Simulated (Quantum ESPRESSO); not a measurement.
**Molecular dynamics of NaI (part 1 of 2)**

- system: NaI (Fm-3m, 2 atoms in the cell)
- method: Kohn-Sham DFT of a periodic cell, TPSS, SG15 PBE 1.2, no spin polarisation (Quantum ESPRESSO 7.5)

The structure derives from an entry of the Crystallography Open Database. The geometry was changed: volume scaled by 0.88.

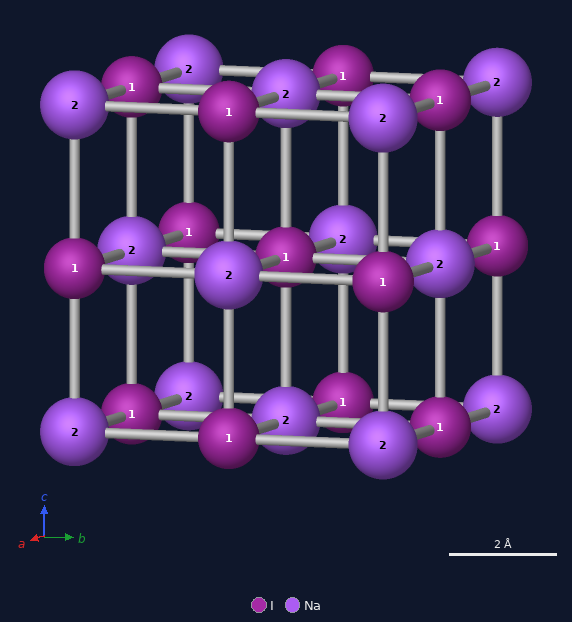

**Figure 1.** The input geometry (ball-and-stick view of the cell 4 times as large as that of the calculation, set on its symmetry axes, seen slightly off an axis; atoms are numbered from 1 in the order of the input). An atom can appear more than once, as a periodic image. Near neighbours in the periodic cell (some may lie outside the picture): I has 6 Na at 3.10 Å; Na has 6 I at 3.10 Å.

**Input**
```
&CONTROL
  calculation = 'md'
  prefix = 'pwscf'
  outdir = './tmp'
  pseudo_dir = './pseudo'
  tprnfor = .true.
  disk_io = 'low'
  nstep = 20
  dt = 40
/
&SYSTEM
  ibrav = 0
  A = 4.38602815
  nat = 2
  ntyp = 2
  ecutwfc = 60
  nbnd = 20
  input_dft = 'XC-000I-000I-000I-000I-202L-231L'
  occupations = 'fixed'
  nosym = .true.
/
&ELECTRONS
  conv_thr = 1d-08
  electron_maxstep = 120
  mixing_beta = 0.5
  mixing_ndim = 4
/
&IONS
  ion_temperature = 'rescaling'
  tempw = 900
  nraise = 5
  pot_extrapolation = 'second_order'
  wfc_extrapolation = 'second_order'
/
ATOMIC_SPECIES
I    126.9045 I_ONCV_PBE-1.2.upf
Na    22.9898 Na_ONCV_PBE-1.2.upf
CELL_PARAMETERS alat
   0.0000000000    0.7071067807    0.7071067807
   0.7071067807    0.0000000000    0.7071067807
   0.7071067807    0.7071067807    0.0000000000
ATOMIC_POSITIONS alat
I      0.7071067807    0.7071067807    0.7071067807
Na     0.0000000000    0.0000000000    0.0000000000
K_POINTS automatic
3 3 3 0 0 0
```

Launched with:
```bash
OMP_NUM_THREADS=1 pw.x -in pw.in > pw.out
```

**What the program printed**
```
This program is part of the open-source Quantum ESPRESSO suite
     for quantum simulation of materials; please cite
         "P. Giannozzi et al., J. Phys.:Condens. Matter 21 395502 (2009);
         "P. Giannozzi et al., J. Phys.:Condens. Matter 29 465901 (2017);
         "P. Giannozzi et al., J. Chem. Phys. 152 154105 (2020);
          URL
     in publications or presentations arising from this work. More details at

     IMPORTANT: XC functional enforced from input :
     Exchange-correlation= XC-000I-000I-000I-000I-202L-231L
                           (   0   0   0   0   0 202 231)
     Any further DFT definition will be discarded
     Please, verify this is what you really want

     G-vector sticks info
     --------------------
     sticks:   dense  smooth     PW     G-vecs:    dense   smooth      PW
     Sum        1147    1147    313                25269    25269    3839

     Using Slab Decomposition

     bravais-lattice index     =            0
     lattice parameter (alat)  =       8.2884  a.u.
     unit-cell volume          =     402.6205 (a.u.)^3
     number of atoms/cell      =            2
     number of atomic types    =            2
     number of electrons       =        26.00
     number of Kohn-Sham states=           20
     kinetic-energy cutoff     =      60.0000  Ry
     charge density cutoff     =     240.0000  Ry
     scf convergence threshold =      1.0E-08
     mixing beta               =       0.5000
     number of iterations used =            4  plain     mixing
     energy convergence thresh.=      0.0E+00
     force convergence thresh. =      0.0E+00
     Exchange-correlation= XC-000I-000I-000I-000I-202L-231L
                           (   0   0   0   0   0 202 231)
     nstep                     =           20

     celldm(1)=   8.288392  celldm(2)=   0.000000  celldm(3)=   0.000000
     celldm(4)=   0.000000  celldm(5)=   0.000000  celldm(6)=   0.000000

     crystal axes: (cart. coord. in units of alat)
               a(1) = (   0.000000   0.707107   0.707107 )
               a(2) = (   0.707107   0.000000   0.707107 )
               a(3) = (   0.707107   0.707107   0.000000 )

     reciprocal axes: (cart. coord. in units 2 pi/alat)
               b(1) = ( -0.707107  0.707107  0.707107 )
               b(2) = (  0.707107 -0.707107  0.707107 )
               b(3) = (  0.707107  0.707107 -0.707107 )

     PseudoPot. # 1 for I  read from file:
     I_ONCV_PBE-1.2.upf
     Pseudo is Norm-conserving, Zval = 17.0
     Generated using ONCVPSP code by D. R. Hamann
     Using radial grid of  602 points,  6 beta functions with:
                l(1) =   0
                l(2) =   0
                l(3) =   1
                l(4) =   1
                l(5) =   2
                l(6) =   2

     PseudoPot. # 2 for Na read from file:
     Na_ONCV_PBE-1.2.upf
     Pseudo is Norm-conserving, Zval =  9.0
     Generated using ONCVPSP code by D. R. Hamann
     Using radial grid of  602 points,  4 beta functions with:
                l(1) =   0
                l(2) =   0
                l(3) =   1
                l(4) =   1

     atomic species   valence    mass     pseudopotential
     I                17.00   126.90450     I ( 1.00)
     Na                9.00    22.98980     Na( 1.00)

     No symmetry found

   Cartesian axes

     site n.     atom                  positions (alat units)
         1        I      tau(   1) = (   0.7071068   0.7071068   0.7071068  )
         2        Na     tau(   2) = (   0.0000000   0.0000000   0.0000000  )

     number of k points=    14
                       cart. coord. in units 2pi/alat
        k(    1) = (   0.0000000   0.0000000   0.0000000), wk =   0.0740741
        k(    2) = (   0.2357023   0.2357023  -0.2357023), wk =   0.1481481
        k(    3) = (   0.2357023  -0.2357023   0.2357023), wk =   0.1481481
        k(    4) = (   0.4714045   0.0000000  -0.0000000), wk =   0.1481481
        k(    5) = (  -0.0000000  -0.4714045   0.4714045), wk =   0.1481481
        k(    6) = (  -0.2357023   0.2357023   0.2357023), wk =   0.1481481
        k(    7) = (   0.0000000   0.4714045  -0.0000000), wk =   0.1481481
        k(    8) = (  -0.4714045  -0.0000000   0.4714045), wk =   0.1481481
        k(    9) = (  -0.0000000   0.0000000   0.4714045), wk =   0.1481481
        k(   10) = (   0.2357023   0.2357023   0.2357023), wk =   0.1481481
        k(   11) = (  -0.2357023  -0.2357023   0.7071068), wk =   0.1481481
        k(   12) = (  -0.4714045   0.4714045  -0.0000000), wk =   0.1481481
        k(   13) = (  -0.2357023   0.7071068  -0.2357023), wk =   0.1481481
        k(   14) = (  -0.7071068   0.2357023   0.2357023), wk =   0.1481481

     Dense  grid:    25269 G-vectors     FFT dimensions: (  45,  45,  45)

     WARNING: libxc functional with ID  202 depends
      on external parameters: check the user_guide of
      QE if you need to modify them or to check their
      default values.

     WARNING: libxc functional with ID  231 depends
      on external parameters: check the user_guide of
      QE if you need to modify them or to check their
      default values.

     Initial potential from superposition of free atoms

     starting charge      25.8388, renormalised to      26.0000
     Starting wfcs are random

     Self-consistent Calculation

     iteration #  1     ecut=    60.00 Ry     beta= 0.50
     Davidson diagonalization with overlap
     ethr =  1.00E-02,  avg # of iterations =  7.9

     total energy              =    -283.70819747 Ry
     estimated scf accuracy    <      55.99618494 Ry

     iteration #  2     ecut=    60.00 Ry     beta= 0.50
     Davidson diagonalization with overlap
     ethr =  1.00E-02,  avg # of iterations =  1.0

     total energy              =    -283.83670428 Ry
     estimated scf accuracy    <      14.92231856 Ry

     iteration #  3     ecut=    60.00 Ry     beta= 0.50
     Davidson diagonalization with overlap
     ethr =  1.00E-02,  avg # of iterations =  1.0

     total energy              =    -283.84034980 Ry
     estimated scf accuracy    <       0.01996758 Ry

     iteration #  4     ecut=    60.00 Ry     beta= 0.50
     Davidson diagonalization with overlap
     ethr =  7.68E-05,  avg # of iterations =  4.7

     total energy              =    -283.84059721 Ry
     estimated scf accuracy    <       0.00468541 Ry

     iteration #  5     ecut=    60.00 Ry     beta= 0.50
     Davidson diagonalization with overlap
     ethr =  1.80E-05,  avg # of iterations =  1.5

     total energy              =    -283.84061928 Ry
     estimated scf accuracy    <       0.00012697 Ry

     iteration #  6     ecut=    60.00 Ry     beta= 0.50
     Davidson diagonalization with overlap
     ethr =  4.88E-07,  avg # of iterations =  3.4

     total energy              =    -283.84062098 Ry
     estimated scf accuracy    <       0.00002256 Ry

     iteration #  7     ecut=    60.00 Ry     beta= 0.50
     Davidson diagonalization with overlap
     ethr =  8.68E-08,  avg # of iterations =  1.0

     total energy              =    -283.84062114 Ry
     estimated scf accuracy    <       0.00000015 Ry

     iteration #  8     ecut=    60.00 Ry     beta= 0.50
     Davidson diagonalization with overlap
     ethr =  5.93E-10,  avg # of iterations =  2.5

     total energy              =    -283.84062116 Ry
     estimated scf accuracy    <       0.00000003 Ry

     iteration #  9     ecut=    60.00 Ry     beta= 0.50
     Davidson diagonalization with overlap
     ethr =  9.94E-11,  avg # of iterations =  1.4

     End of self-consistent calculation

          k = 0.0000 0.0000 0.0000 (  3143 PWs)   bands (ev):

   -45.7320 -37.8561 -37.8561 -37.8464 -37.8464 -37.8464 -17.3967 -17.3967
   -17.3967  -6.4506   5.0605   5.0605   5.0605   9.3577  13.2398  13.2398
    13.2398  15.4284  15.4284  15.7075

          k = 0.2357 0.2357-0.2357 (  3173 PWs)   bands (ev):

   -45.7322 -37.8561 -37.8561 -37.8463 -37.8462 -37.8462 -17.4044 -17.3969
   -17.3969  -6.1108   2.9026   4.7740   4.7740  10.4791  13.1544  13.1544
    14.0104  15.9667  16.0089  16.0089

          k = 0.2357-0.2357 0.2357 (  3173 PWs)   bands (ev):

   -45.7322 -37.8561 -37.8561 -37.8463 -37.8462 -37.8462 -17.4044 -17.3969
   -17.3969  -6.1108   2.9026   4.7740   4.7740  10.4791  13.1544  13.1544
    14.0104  15.9667  16.0089  16.0089

          k = 0.4714 0.0000-0.0000 (  3158 PWs)   bands (ev):

   -45.7320 -37.8562 -37.8559 -37.8465 -37.8460 -37.8460 -17.4024 -17.3989
   -17.3989  -6.0204   3.0783   4.3213   4.3213  10.6455  10.8852  14.1637
    15.8688  15.8688  16.7739  20.3746

          k =-0.0000-0.4714 0.4714 (  3150 PWs)   bands (ev):

   -45.7319 -37.8561 -37.8560 -37.8463 -37.8461 -37.8460 -17.4030 -17.4019
   -17.3981  -5.8902   3.1129   3.2265   4.4122  10.9325  12.8424  13.7718
    14.4525  15.8927  16.4768  20.2169

          k =-0.2357 0.2357 0.2357 (  3173 PWs)   bands (ev):

   -45.7322 -37.8561 -37.8561 -37.8463 -37.8462 -37.8462 -17.4044 -17.3969
   -17.3969  -6.1108   2.9026   4.7740   4.7740  10.4791  13.1544  13.1544
    14.0104  15.9667  16.0089  16.0089

          k = 0.0000 0.4714-0.0000 (  3158 PWs)   bands (ev):

   -45.7320 -37.8562 -37.8559 -37.8465 -37.8460 -37.8460 -17.4024 -17.3989
   -17.3989  -6.0204   3.0783   4.3213   4.3213  10.6455  10.8852  14.1637
    15.8688  15.8688  16.7739  20.3746

          k =-0.4714-0.0000 0.4714 (  3150 PWs)   bands (ev):

   -45.7319 -37.8561 -37.8560 -37.8463 -37.8461 -37.8460 -17.4030 -17.4019
   -17.3981  -5.8902   3.1129   3.2265   4.4122  10.9325  12.8424  13.7718
    14.4525  15.8927  16.4768  20.2169

          k =-0.0000 0.0000 0.4714 (  3158 PWs)   bands (ev):

   -45.7320 -37.8562 -37.8559 -37.8465 -37.8460 -37.8460 -17.4024 -17.3989
   -17.3989  -6.0204   3.0783   4.3213   4.3213  10.6455  10.8852  14.1637
    15.8688  15.8688  16.7739  20.3746

          k = 0.2357 0.2357 0.2357 (  3173 PWs)   bands (ev):

   -45.7322 -37.8561 -37.8561 -37.8463 -37.8462 -37.8462 -17.4044 -17.3969
   -17.3969  -6.1108   2.9026   4.7740   4.7740  10.4791  13.1544  13.1544
    14.0104  15.9667  16.0089  16.0089

          k =-0.2357-0.2357 0.7071 (  3150 PWs)   bands (ev):

   -45.7319 -37.8561 -37.8560 -37.8463 -37.8461 -37.8460 -17.4030 -17.4019
   -17.3981  -5.8902   3.1129   3.2265   4.4122  10.9325  12.8424  13.7718
    14.4525  15.8927  16.4768  20.2169

          k =-0.4714 0.4714-0.0000 (  3150 PWs)   bands (ev):

   -45.7319 -37.8561 -37.8560 -37.8463 -37.8461 -37.8460 -17.4030 -17.4019
   -17.3981  -5.8902   3.1129   3.2265   4.4122  10.9325  12.8424  13.7718
    14.4525  15.8927  16.4768  20.2170

          k =-0.2357 0.7071-0.2357 (  3150 PWs)   bands (ev):

   -45.7319 -37.8561 -37.8560 -37.8463 -37.8461 -37.8460 -17.4030 -17.4019
   -17.3981  -5.8902   3.1129   3.2265   4.4122  10.9325  12.8424  13.7718
    14.4525  15.8927  16.4768  20.2169

          k =-0.7071 0.2357 0.2357 (  3150 PWs)   bands (ev):

   -45.7319 -37.8561 -37.8560 -37.8463 -37.8461 -37.8460 -17.4030 -17.4019
   -17.3981  -5.8902   3.1129   3.2265   4.4122  10.9325  12.8424  13.7718
    14.4525  15.8927  16.4768  20.2170

     highest occupied, lowest unoccupied level (ev):     5.0605    9.3577

!    total energy              =    -283.84062116 Ry
     estimated scf accuracy    <          4.2E-10 Ry

     convergence has been achieved in   9 iterations

     Forces acting on atoms (cartesian axes, Ry/au):

     atom    1 type  1   force =     0.00000084   -0.00000163   -0.00000054
     atom    2 type  2   force =    -0.00000084    0.00000163    0.00000054

     Total force =     0.000003     Total SCF correction =     0.000008
     SCF correction compared to forces is large: reduce conv_thr to get better values

     Molecular Dynamics Calculation

     Starting temperature  =   900.00 K

     temperature is controlled by velocity rescaling (rescaling)

     mass I                =   126.90
     mass Na               =    22.99
     Time step             =    40.00 a.u.,  1.9351 femto-seconds

     Entering Dynamics:    iteration =     1
                           time      =   0.0019 pico-seconds

ATOMIC_POSITIONS (alat)
I                0.7074014056        0.7071316580        0.7064429244
Na              -0.0016263397       -0.0001373234        0.0036645101

     kinetic energy (Ekin) =           0.00855039 Ry
     temperature           =         900.00000000 K
     Ekin + Etot (const)   =        -283.83207077 Ry

     Linear momentum :   -0.0000000000   -0.0000000000    0.0000000000

     NEW-OLD atomic charge density approx. for the potential

     Self-consistent Calculation

     iteration #  1     ecut=    60.00 Ry     beta= 0.50
     Davidson diagonalization with overlap
     ethr =  1.00E-06,  avg # of iterations =  4.4

     total energy              =    -283.84044190 Ry
     estimated scf accuracy    <       0.18939283 Ry

[... 84 further cycles ...]
     iteration #  1     ecut=    60.00 Ry     beta= 0.50
     Davidson diagonalization with overlap
     ethr =  1.00E-06,  avg # of iterations =  3.6

     total energy              =    -283.83144816 Ry
     estimated scf accuracy    <       0.15509957 Ry

     iteration #  2     ecut=    60.00 Ry     beta= 0.50
     Davidson diagonalization with overlap
     ethr =  5.97E-04,  avg # of iterations =  1.0

     total energy              =    -283.83156641 Ry
     estimated scf accuracy    <       0.03914530 Ry

     iteration #  3     ecut=    60.00 Ry     beta= 0.50
     Davidson diagonalization with overlap
     ethr =  1.51E-04,  avg # of iterations =  1.0

     total energy              =    -283.83156895 Ry
     estimated scf accuracy    <       0.00000174 Ry

     iteration #  4     ecut=    60.00 Ry     beta= 0.50
     Davidson diagonalization with overlap
     ethr =  6.70E-09,  avg # of iterations =  1.0

     total energy              =    -283.83156898 Ry
     estimated scf accuracy    <       0.00000006 Ry

     iteration #  5     ecut=    60.00 Ry     beta= 0.50
     Davidson diagonalization with overlap
     ethr =  2.31E-10,  avg # of iterations =  1.3

     End of self-consistent calculation

          k = 0.0000 0.0000 0.0000 (  3143 PWs)   bands (ev):

   -45.7195 -37.8591 -37.8535 -37.8463 -37.8452 -37.8426 -17.4020 -17.3895
   -17.3873  -6.4610   5.0093   5.0489   5.0544   9.3577  13.2380  13.2633
    13.3138  15.4719  15.5965  15.6505

          k = 0.2357 0.2357-0.2357 (  3173 PWs)   bands (ev):

   -45.7197 -37.8590 -37.8535 -37.8461 -37.8450 -37.8424 -17.4066 -17.3922
   -17.3885  -6.1250   2.9137   4.7337   4.7731  10.5076  13.1563  13.1837
    13.9667  15.9001  16.0142  16.1811

          k = 0.2357-0.2357 0.2357 (  3173 PWs)   bands (ev):

   -45.7197 -37.8590 -37.8534 -37.8462 -37.8451 -37.8423 -17.4063 -17.3933
   -17.3885  -6.1230   2.8971   4.7588   4.7836  10.4745  13.1616  13.1825
    14.0160  15.7859  15.9937  16.2699

          k = 0.4714 0.0000-0.0000 (  3158 PWs)   bands (ev):

   -45.7195 -37.8589 -37.8534 -37.8463 -37.8448 -37.8422 -17.4048 -17.3956
   -17.3895  -6.0328   3.0801   4.3071   4.3140  10.6415  10.8971  14.1941
    15.8246  15.8928  16.9648  20.1616

          k =-0.0000-0.4714 0.4714 (  3150 PWs)   bands (ev):

   -45.7194 -37.8589 -37.8534 -37.8462 -37.8449 -37.8422 -17.4071 -17.3952
   -17.3906  -5.9037   3.1161   3.2282   4.4023  10.9387  12.7605  13.7672
    14.5792  15.9775  16.4721  20.1612

          k =-0.2357 0.2357 0.2357 (  3173 PWs)   bands (ev):

   -45.7197 -37.8590 -37.8535 -37.8461 -37.8450 -37.8424 -17.4066 -17.3922
   -17.3886  -6.1247   2.9117   4.7343   4.7767  10.5036  13.1560  13.1844
    13.9729  15.8854  16.0137  16.1907

          k = 0.0000 0.4714-0.0000 (  3158 PWs)   bands (ev):

   -45.7195 -37.8589 -37.8535 -37.8459 -37.8453 -37.8421 -17.4048 -17.3932
   -17.3917  -6.0333   3.0818   4.2891   4.3261  10.6452  10.9021  14.1853
    15.7778  15.9340  16.9844  20.1714

          k =-0.4714-0.0000 0.4714 (  3150 PWs)   bands (ev):

   -45.7194 -37.8589 -37.8535 -37.8459 -37.8450 -37.8422 -17.4073 -17.3927
   -17.3925  -5.9046   3.1269   3.2280   4.3797  10.9620  12.7554  13.7873
    14.5241  16.0444  16.4586  20.1932

          k =-0.0000 0.0000 0.4714 (  3158 PWs)   bands (ev):

   -45.7195 -37.8591 -37.8533 -37.8461 -37.8448 -37.8425 -17.4087 -17.3922
   -17.3897  -6.0317   3.0778   4.3159   4.3184  10.6243  10.9000  14.2292
    15.8725  15.8854  16.8493  20.2380

          k = 0.2357 0.2357 0.2357 (  3173 PWs)   bands (ev):

   -45.7197 -37.8590 -37.8534 -37.8462 -37.8451 -37.8423 -17.4063 -17.3934
   -17.3884  -6.1229   2.8964   4.7616   4.7824  10.4730  13.1633  13.1810
    14.0181  15.7812  15.9919  16.2744

          k =-0.2357-0.2357 0.7071 (  3150 PWs)   bands (ev):
```

The TPSS dynamics run behind this (2 atoms in its input) took 7.3 min of wall time on one thread of Arm Neoverse V2. The host was shared with other jobs.
